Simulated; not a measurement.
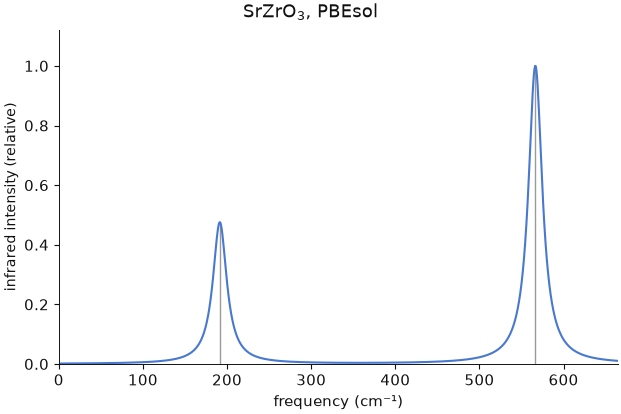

**Figure.** Infrared spectrum of the zone-centre phonons for SrZrO₃, space group Pm-3m (No. 221). Lines are broadened by Lorentzians of 20 cm⁻¹ full width; the spectrum is scaled to its strongest line. These are zero-field (TO) frequencies; inactive modes don't show. Modes with imaginary frequency are left out of the spectrum.

Three modes are imaginary, the softest at 85.4i cm⁻¹, so the structure is dynamically unstable. The strongest infrared line is at 566.5 cm⁻¹, followed by 191.4 (47 % of it).

Computed with an electronic-structure code: perturbation theory at the zone centre of a relaxed insulator, optical modes (intensities summed over a level), dielectric tensors and Born charges, a negative frequency is imaginary, spin-unpolarised plane waves. Level: PBEsol.

periodic directions 3; potentials PAW; wave cutoff 420 eV; k mesh 6×6×6.

Structure:
```xyz
5
Lattice="4.1299 0.0000 0.0000 0.0000 4.1299 0.0000 0.0000 0.0000 4.1299" Properties=species:S:1:pos:R:3 pbc="T T T"
Sr    2.0650    2.0650    2.0650
Zr    0.0000    0.0000    0.0000
O     0.0000    2.0650    0.0000
O     0.0000    0.0000    2.0650
O     2.0650    0.0000    0.0000
```

Cost: the PBEsol phonon run behind this took 28 s of wall time on 4 threads of Arm Neoverse V2, with a peak memory of 0.87 GiB. Launch command: `dft run input.yaml --threads 4 --pin off --max-ram 6451MiB --backend cpu --events-out ev --progress --plain --runs-dir out`. The host was shared with other jobs. The program was a development build.
